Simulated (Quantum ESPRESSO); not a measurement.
System: SiO₂.

```cif
data_structure
_symmetry_space_group_name_H-M 'P 1'
_symmetry_Int_Tables_number 1
_cell_length_a 5.6758
_cell_length_b 5.6758
_cell_length_c 11.3204
_cell_angle_alpha 90.000
_cell_angle_beta 90.000
_cell_angle_gamma 90.000
_cell_volume 364.68
loop_
_atom_site_label
_atom_site_type_symbol
_atom_site_fract_x
_atom_site_fract_y
_atom_site_fract_z
_atom_site_occupancy
Si1 Si 0.13862 0.75000 0.12500 1
Si2 Si 0.63862 0.25000 0.62500 1
Si3 Si 0.25000 0.63862 0.37500 1
Si4 Si 0.75000 0.13862 0.87500 1
Si5 Si 0.75000 0.36138 0.37500 1
Si6 Si 0.25000 0.86138 0.87500 1
Si7 Si 0.86138 0.25000 0.12500 1
Si8 Si 0.36138 0.75000 0.62500 1
O1 O 0.00000 0.50000 0.13373 1
O2 O 0.50000 0.00000 0.63373 1
O3 O 0.71788 0.21788 0.25000 1
O4 O 0.21788 0.71788 0.75000 1
O5 O 0.28212 0.78212 0.25000 1
O6 O 0.78212 0.28212 0.75000 1
O7 O 0.00000 0.00000 0.11627 1
O8 O 0.50000 0.50000 0.61627 1
O9 O 0.00000 0.00000 0.88373 1
O10 O 0.50000 0.50000 0.38373 1
O11 O 0.00000 0.50000 0.36627 1
O12 O 0.50000 0.00000 0.86627 1
O13 O 0.71788 0.28212 0.00000 1
O14 O 0.21788 0.78212 0.50000 1
O15 O 0.28212 0.71788 0.00000 1
O16 O 0.78212 0.21788 0.50000 1
```

Space group I4₁22; a cell that goes back to a database of computed crystals (as listed there, or changed since), not necessarily the ambient phase.

The calculation used Kohn-Sham DFT of a periodic cell, PBE, SSSP 1.3 efficiency PBE (Quantum ESPRESSO).

### Predict the valence pseudo-density between the atoms.

Si–O (1.63 Å): ρ is about 1.2 e/Å³ halfway.

### Does the calculation make it a metal, or give it a gap?

It is gapped, with a Kohn–Sham gap of 4.8 eV on the k-point mesh, an upper bound to the gap of this method.

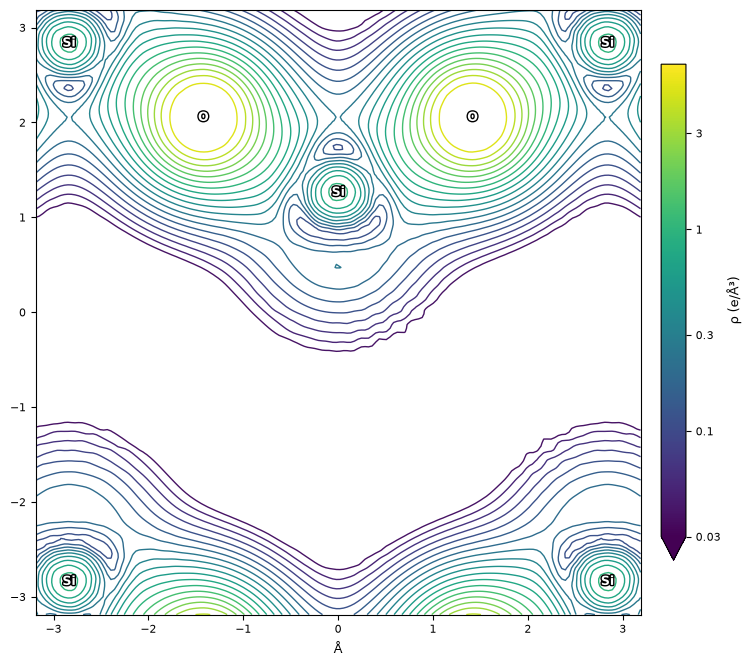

Computed valence pseudo-density on the (001) plane of the conventional cell. 

In a pseudopotential calculation such maps are meaningful between the atoms, not at the nuclei.

Timing: a run of the PBE single point behind this (12 atoms in its input) took 4 min of wall time on 2 MPI ranks of Arm Neoverse V1. The host was shared, so the time is rough. Quantum ESPRESSO was version 7.5.
